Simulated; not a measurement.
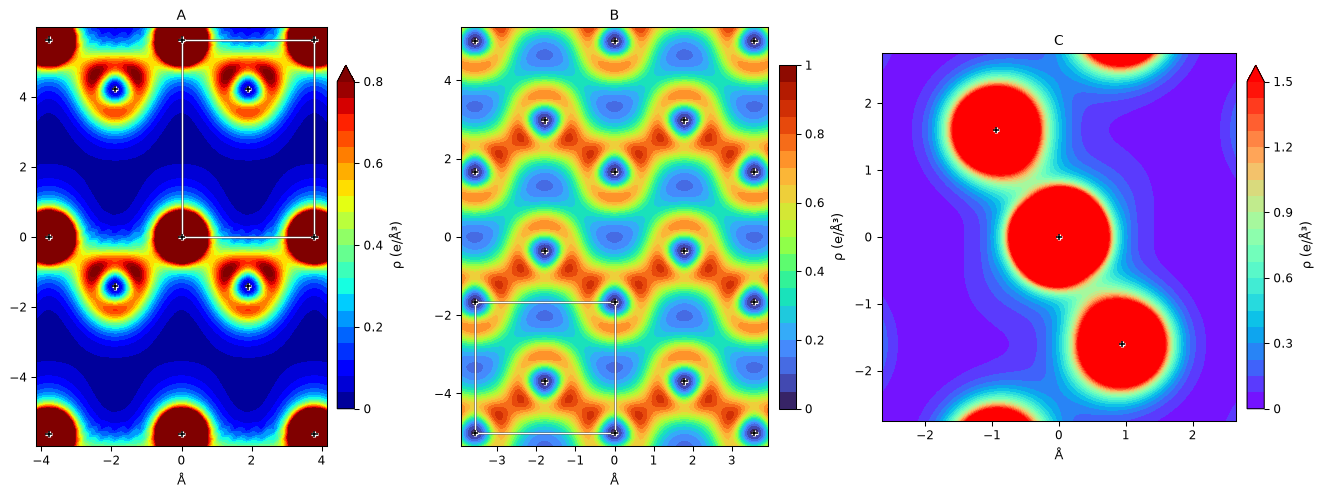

The valence electron density of 3 systems, each on a plane through atoms (crosses mark nuclei in the plane).

Level of theory: DFT r2SCAN, scalar-relativistic, plane waves, PAW.

System 1: NiO2, the (110) plane of the conventional cell. Space group P-3m1; a cell that goes back to a database of computed crystals (as listed there, or changed since), not necessarily the ambient phase; computed without spin polarisation.

System 2: GaP, the (010) plane of the conventional cell. Space group I-4m2.

```xyz
4
Lattice="2.6813 2.6813 0.0000 -2.6813 2.6813 0.0000 0.0000 0.0000 5.6307" Properties=species:S:1:pos:R:3 pbc="T T T"
Ga    0.0000    0.0000    0.0000
Ga    0.0000    2.6813    2.8154
P    -1.3406    1.3406    1.4077
P     1.3406    1.3406    4.2230
```

System 3: P, the (010) plane of the conventional cell. Space group Imma; a cell that goes back to a database of computed crystals (as listed there, or changed since), not necessarily the ambient phase; not relaxed (largest force 0.9 eV/Å).

```xyz
4
Lattice="3.5713 0.0000 0.0000 0.0000 5.3104 0.0000 0.0000 0.0000 3.3361" Properties=species:S:1:pos:R:3 pbc="T T T"
P     0.0000    1.3276    0.1778
P     1.7857    3.9828    1.8459
P     1.7857    1.3276    1.4902
P     0.0000    3.9828    3.1583
```

Q: Which map belongs to which system?

A: Panel A is system 2, GaP: the plane holds Ga and P. Ga–P (2.36 Å): ρ is about 0.56 e/Å³ halfway. Panel B is system 3, P: the plane holds P. P–P (2.22 Å): ρ is about 0.79 e/Å³ halfway. Panel C is system 1, NiO2: the plane holds Ni and O. Ni–O (1.86 Å): the density is about 0.86 e/Å³ at the midpoint.

Wall-clock times: r2SCAN cell relaxation (3 atoms), 30 s; r2SCAN single point (2 runs, 2 atoms), 23 to 73 s each. They ran on one thread of various AMD EPYC and Intel Xeon processors. Launch command: `dft run input.yaml --threads 1 --pin off --max-ram 2560MiB --backend cpu --events-out ev --progress --plain --runs-dir out`. Each time covers all that its run computed. The hosts were shared with other jobs. The program was a development build.
